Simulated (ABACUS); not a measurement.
## Single-point calculation at one volume of an equation of state, with input and output: LiBr (part 2 of 2)

Continued. System: LiBr (Fm-3m, 2 atoms in the cell). Method: Kohn-Sham DFT of a periodic cell, PBEsol, PseudoDojo NC SR 0.4.1 PBEsol standard, no spin polarisation (ABACUS 3.10.1); cutoff 1006.82 eV, 6×6×6 k-mesh, fermi-dirac of 0.05 eV. The structure derives from an entry of the Crystallography Open Database. It belongs to a series of runs on one base structure; here: volume scaled by 0.94.

Geometry of the input (Å; fractional positions):
```
3.8106  0.0000  0.0000
1.9053  3.3001  0.0000
1.9053  1.1000  3.1113
Br 0.5000  0.5000  0.5000
Li 0.0000  0.0000  0.0000
```

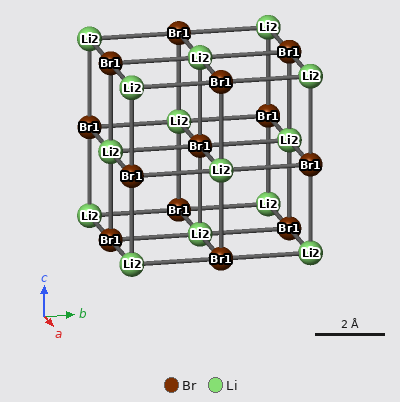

Figure 1. The input geometry (ball-and-stick view of the cell 4 times as large as that of the calculation, set on its symmetry axes, seen slightly off an axis; atoms are numbered from 1 in the order of the input).

Output, continued
```
           k-point number in this process = 4
       minimum distributed K point number = 4
[... stars of the k points ...]

[... K-POINTS CARTESIAN COORDINATES: 4 rows ...]

[... K-POINTS DIRECT COORDINATES: 4 rows ...]

 SETUP PLANE WAVES FOR WAVE FUNCTIONS
     energy cutoff for wavefunc (unit:Ry) = 74
              fft grid for wave functions = [ 40, 40, 40 ]
                    number of plane waves = 3479
                         number of sticks = 301

 PARALLEL PW FOR WAVE FUNCTIONS
     PROC   COLUMNS(POT)             PW
        1            301           3479
 --------------- sum -------------------
        1            301           3479

 SETUP NONLOCAL PSEUDOPOTENTIALS IN PLANE WAVE BASIS
 Br non-local projectors:
 projector 1 L=0
 projector 2 L=0
 projector 3 L=1
 projector 4 L=1
 projector 5 L=2
 projector 6 L=2
 Li non-local projectors:
 projector 1 L=0
 projector 2 L=0
 projector 3 L=1
 projector 4 L=1
      TOTAL NUMBER OF NONLOCAL PROJECTORS = 26

 Init Non-Local PseudoPotential table :
 Init Non-Local-Pseudopotential done.

                                     npwx = 2824

 Make real space PAO into reciprocal space.
       max mesh points in Pseudopotential = 1001
     dq(describe PAO in reciprocal space) = 0.01
                                    max q = 1037

 number of pseudo atomic orbitals for Br is 2
WARNING: norm of atomic wavefunction # 2 of atomic type Br is 0.999998, renormalized

 number of pseudo atomic orbitals for Li is 2
WARNING: norm of atomic wavefunction # 2 of atomic type Li is 0.99762, renormalized

 -------------------------------------------
 SELF-CONSISTENT
 -------------------------------------------
                                 init_chg = atomic

 PW ALGORITHM --------------- ION=   1  ELEC=   1--------------------------------
 Notice: Threshold on eigenvalues was too large.
 hsover_error=0.1 > DRHO=0.00831388
 Origin diag ethr = 0.01
 New diag ethr = 8.31388e-05

 Density error is 0.00816363131403
                          Error Threshold = 8.31388024969e-05
----------------------------------------------------------
     Energy           Rydberg                 eV
----------------------------------------------------------
 E_KohnSham     -45.9682951773       -625.4307417569
 E_Harris       -45.8421340021       -623.7142309085
 E_Fermi        0.3496055065         4.7566269404
----------------------------------------------------------

 PW ALGORITHM --------------- ION=   1  ELEC=   2--------------------------------

 Density error is 0.000400912150053
                          Error Threshold = 8.16363131403e-05
----------------------------------------------------------
     Energy           Rydberg                 eV
----------------------------------------------------------
 E_KohnSham     -45.9694981287       -625.4471087512
 E_Harris       -45.9734935905       -625.5014697976
 E_Fermi        0.3485652321         4.7424732814
----------------------------------------------------------

 PW ALGORITHM --------------- ION=   1  ELEC=   3--------------------------------

 Density error is 4.62605070866e-05
                          Error Threshold = 4.00912150053e-06
----------------------------------------------------------
     Energy           Rydberg                 eV
----------------------------------------------------------
 E_KohnSham     -45.9695487818       -625.4477979218
 E_Harris       -45.9642956684       -625.3763256472
 E_Fermi        0.3486347457         4.7434190624
----------------------------------------------------------

 PW ALGORITHM --------------- ION=   1  ELEC=   4--------------------------------

 Density error is 3.50270031653e-07
                          Error Threshold = 4.62605070866e-07
----------------------------------------------------------
     Energy           Rydberg                 eV
----------------------------------------------------------
 E_KohnSham     -45.9695524285       -625.4478475379
 E_Harris       -45.9684080632       -625.4322776492
 E_Fermi        0.3490667844         4.7492972503
----------------------------------------------------------

 PW ALGORITHM --------------- ION=   1  ELEC=   5--------------------------------

 Density error is 3.22761190057e-08
                          Error Threshold = 3.50270031653e-09
----------------------------------------------------------
     Energy           Rydberg                 eV
----------------------------------------------------------
 E_KohnSham     -45.9695525625       -625.4478493608
 E_Harris       -45.9697566692       -625.4506263749
 E_Fermi        0.3492067892         4.7512021139
----------------------------------------------------------

 PW ALGORITHM --------------- ION=   1  ELEC=   6--------------------------------

 Density error is 2.5453105442e-09
                          Error Threshold = 3.22761190057e-10
----------------------------------------------------------
     Energy           Rydberg                 eV
----------------------------------------------------------
 E_KohnSham     -45.9695525705       -625.4478494693
 E_KS(sigma->0) -45.9695525705       -625.4478494693
 E_Harris       -45.9694552600       -625.4465254915
 E_band         -7.1590978252        -97.4045229616
 E_one_elec     -7.9433882470        -108.0753415848
 E_Hartree      6.2221691547         84.6569544243
 E_xc           -13.6415885360       -185.6033338610
 E_Ewald        -30.6067449423       -416.4261284477
 E_entropy(-TS) 0.0000000000         0.0000000000
 E_descf        0.0000000000         0.0000000000
 E_exx          0.0000000000         0.0000000000
 E_Fermi        0.3492226160         4.7514174480
----------------------------------------------------------

 charge density convergence is achieved
 final etot is -625.44784947 eV
 EFERMI = 4.751417448 eV

 STATE ENERGY(eV) AND OCCUPATIONS    NSPIN == 1
 1/4 kpoint (Cartesian) = 0.0000 0.0000 0.0000 (2741 pws)
       1       -41.1177     0.00925926
       2       -11.1919     0.00925926
       3        2.48986     0.00925926
       4        2.48986     0.00925926
       5        2.48986     0.00925926
       6        7.53237    6.47916e-27
       7        12.9435    6.47139e-74
       8        12.9435    6.47139e-74
       9        12.9435    6.47139e-74

 2/4 kpoint (Cartesian) = 0.043738 0.025252 0.017856 (2806 pws)
       1       -41.1174      0.0740741
       2       -11.0651      0.0740741
       3        1.44438      0.0740741
       4        2.40848      0.0740741
       5        2.40848      0.0740741
       6        8.31626    8.05086e-33
       7        12.0500    2.98511e-65
       8        12.4720    6.45017e-69
       9        12.4720    6.45017e-69

 3/4 kpoint (Cartesian) = 0.087475 0.050504 0.035712 (2824 pws)
       1       -41.1166      0.0740741
       2       -10.7892      0.0740741
       3     -0.0711447      0.0740741
       4        2.26086      0.0740741
       5        2.26086      0.0740741
       6        8.28166    1.60841e-32
       7        11.0533    1.35505e-56
       8        11.0533    1.35505e-56
       9        13.3147    3.09019e-76

 4/4 kpoint (Cartesian) = 0.13121 0.075756 0.053568 (2824 pws)
       1       -41.1162      0.0370370
       2       -10.6377      0.0370370
       3      -0.704638      0.0370370
       4        2.19370      0.0370370
       5        2.19370      0.0370370
       6        7.98252    3.18897e-30
       7        10.5348    2.16109e-52
       8        10.5348    2.16109e-52
       9        14.7688        0.00000

------------------------------------------------------------------------------------------
 TOTAL-FORCE (eV/Angstrom)
------------------------------------------------------------------------------------------
                       Br1         0.0000000000         0.0000000000         0.0000000000
                       Li1         0.0000000000         0.0000000000         0.0000000000
------------------------------------------------------------------------------------------

----------------------------------------------------------------
 TOTAL-STRESS (KBAR)
----------------------------------------------------------------
         3.4466587254        -0.0000000000        -0.0000000000
         0.0000000000         3.4466587255        -0.0000000000
        -0.0000000000        -0.0000000000         3.4466587255
----------------------------------------------------------------
 TOTAL-PRESSURE: 3.446659 KBAR

 --------------------------------------------
 !FINAL_ETOT_IS -625.4478494692708637 eV
 --------------------------------------------
```

Standard output
```
256
                              ABACUS v3.10.1

               Atomic-orbital Based Ab-initio Computation at UStc

%%%%%%%%%%%%%%%%%%%%%%%%%%%%%%%%%%%%%%%%%%%%%%%%%%%%%%%%%%%%%%%%%%%%%%%%%%%%%%%%%%%%%%%%%%%%%%%%%%%%%%%%%
 Warning: the number of valence electrons in pseudopotential > 1 for Li: [He] 2s1
 Pseudopotentials with additional electrons can yield (more) accurate outcomes, but may be less efficient.
 If you're confident that your chosen pseudopotential is appropriate, you can safely ignore this warning.
%%%%%%%%%%%%%%%%%%%%%%%%%%%%%%%%%%%%%%%%%%%%%%%%%%%%%%%%%%%%%%%%%%%%%%%%%%%%%%%%%%%%%%%%%%%%%%%%%%%%%%%%%

 UNIFORM GRID DIM        : 40 * 40 * 40
 UNIFORM GRID DIM(BIG)   : 40 * 40 * 40
 ---------------------------------------------------------
 Self-consistent calculations for electrons
 ---------------------------------------------------------
 SPIN    KPOINTS         PROCESSORS  THREADS
 1       16              4           4
 ---------------------------------------------------------
 Use plane wave basis
 ---------------------------------------------------------
 ELEMENT NATOM       XC
 Br      1
 Li      1
 ---------------------------------------------------------
 Initial plane wave basis and FFT box
 ---------------------------------------------------------
 -------------------------------------------
 SELF-CONSISTENT :
 -------------------------------------------
 START CHARGE      : atomic
 ITER       ETOT/eV          EDIFF/eV         DRHO
 DA1     -6.25430742e+02   0.00000000e+00   8.1636e-03
 DA2     -6.25447109e+02  -1.63669943e-02   4.0091e-04
 DA3     -6.25447798e+02  -6.89170586e-04   4.6261e-05
 DA4     -6.25447848e+02  -4.96160403e-05   3.5027e-07
 DA5     -6.25447849e+02  -1.82297729e-06   3.2276e-08
 DA6     -6.25447849e+02  -1.08432504e-07   2.5453e-09
----------------------------------------------------------------
 TOTAL-STRESS (KBAR)
----------------------------------------------------------------
         3.4466587254        -0.0000000000        -0.0000000000
         0.0000000000         3.4466587255        -0.0000000000
        -0.0000000000        -0.0000000000         3.4466587255
----------------------------------------------------------------
 TOTAL-PRESSURE: 3.446659 KBAR
```

Results in brief

```tsv
quantity	value
outcome	converged
space group (tolerance 0.01 Å)	Fm-3m (225)
electrons treated	10
free energy	−625.4478 eV
Fermi energy	4.751 eV
gap on the k-point mesh	5.04 eV
pressure	0.34 GPa
largest force (length of the vector)	under 0.001 eV/Å
hardware	4 threads of AMD EPYC (Zen 3), 16 GiB of memory available, shared host
```
